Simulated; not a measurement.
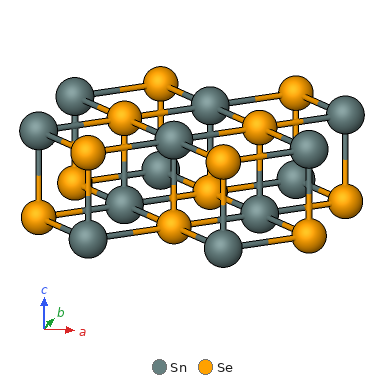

System: SnSe, space group P4/nmm (No. 129). The picture shows the slab (repeated in the plane, vacuum cut away).

The given structure:
```yaml
crystal:
  lattice:
    - [4.18990, 0.00000, 0.00000]
    - [0.00000, 4.18990, 0.00000]
    - [0.00000, 0.00000, 10.97962]
  atoms:
    - { symbol: Sn, position: [0.50000, 0.00000, 0.37816] }
    - { symbol: Sn, position: [0.00000, 0.50000, 0.62184] }
    - { symbol: Se, position: [0.50000, 0.00000, 0.62178] }
    - { symbol: Se, position: [0.00000, 0.50000, 0.37822] }
```

How it was computed, with an electronic-structure code: one atom of a crystal moved over a plane, all else fixed, by plane-wave density functional theory with PAW datasets, free energies less that of the undisturbed cell. Level: LDA, no spin polarisation.

- wave cutoff: 420 eV
- k mesh: 6×6×4
- occupations: Gaussian
- smearing width: 0.05 eV
- k shift: (0, 0, 0) (mesh steps)
- start: relaxed
- moved atom: 1
- direction 1: (1, 0, 0) (Cartesian unit vector)
- direction 2: (0, 0, 1) (Cartesian unit vector)

Predict the map of the energy change over displacement d2 and displacement d1. The grid: displacement d2 −0.6, −0.3, 0, 0.3, 0.6 Å; displacement d1 −0.6, −0.3, 0, 0.3, 0.6 Å.

At the origin the energy is lower than all eight neighbouring grid points, so a minimum lies at or close to the given structure. The energy change is least, 0.00 eV/cell, at displacement d2 of 0 Å and displacement d1 of 0 Å, and largest, 2.62 eV/cell, at displacement d2 of 0.6 Å and displacement d1 of 0 Å. Near the origin the softest direction lies along displacement d1; the curvature across the valley is 5.8 times that along it.

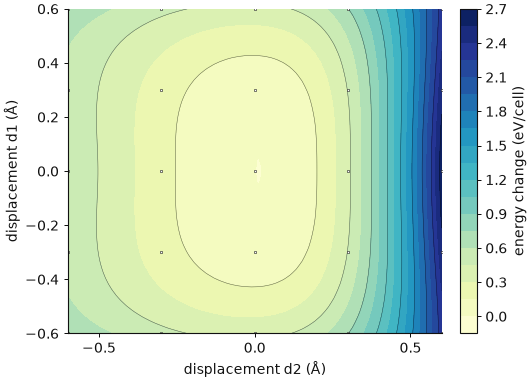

Note: gap closes along the scan on a mesh chosen for the insulator.

Time and hardware: 15 of the runs behind this (LDA single point; inputs of 4 atoms) needed 9 to 19 s of wall time each (median 15 s), on 1 to 2 threads of Intel Xeon Platinum 8259CL (Skylake/Cascade Lake) or Intel Xeon at 2.7 GHz. Launch command of the longest: `dft run input.yaml --threads 2 --pin off --max-ram 5120MiB --backend cpu --events-out ev --progress --plain --runs-dir out`. The hosts were shared with other jobs. The program was a development build.
